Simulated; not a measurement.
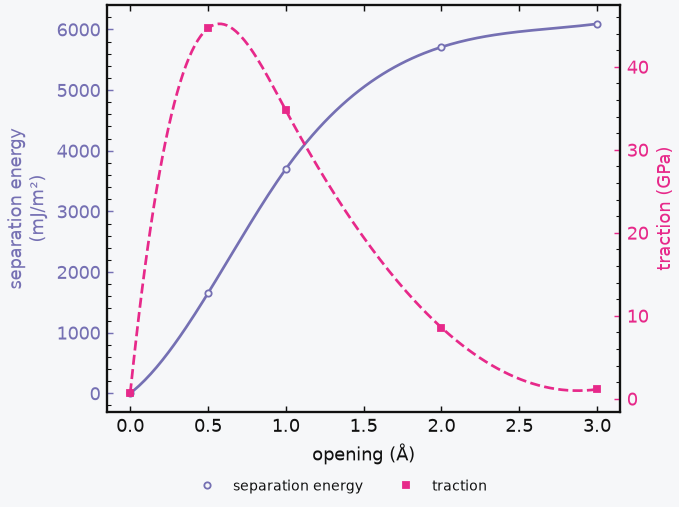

The plot gives the computed separation energy and traction against opening for Os, space group P6_3/mmc (No. 194).

The given structure:
```
CELL_PARAMETERS angstrom
-2.75278 0.00000 0.00000
-1.37639 -2.38398 0.00000
0.00000 0.00000 13.05262
ATOMIC_POSITIONS crystal
Os 0.33333 0.33333 0.91668
Os 0.33333 0.33333 0.25002
Os 0.33333 0.33333 0.58335
Os 0.66667 0.66667 0.08335
Os 0.66667 0.66667 0.41668
Os 0.66667 0.66667 0.75002
```

Computed with an electronic-structure code: rigid opening of a crystal across a plane by lengthening cell vector c along the normal, one cut a cell, unrelaxed, by plane-wave density functional theory with PAW datasets, free energies less that of the undisturbed cell; scalar-relativistic. Level: PBE, no spin polarisation.

- wave cutoff: 420 eV
- k mesh: 24×24×5
- occupations: Gaussian
- smearing width: 0.15 eV
- k shift: (0, 0, 0) (mesh steps)
- start: relaxed
- height of the cut: 0 (fraction of cell vector c)

**Read off the course of the separation energy.**

It rises from 0.0 mJ/m² at opening 0.0 Å to 6091.8 mJ/m² at 3.0 Å.

**How does the traction vary with opening?**

It goes from 0.65 GPa at opening 0.0 Å to 1.13 GPa at 3.0 Å, not monotonically, with a high of 44.65 GPa at 0.5 Å.

Time and hardware: 5 of the runs behind this (PBE single point; inputs of 6 atoms) took 18 to 64 s of wall time each (median 31 s), on 2 threads of Arm Neoverse V2. Launch command: `dft run input.yaml --threads 2 --pin off --max-ram 5120MiB --backend cpu --events-out ev --progress --plain --runs-dir out`. The hosts were shared, and the program was a development build.
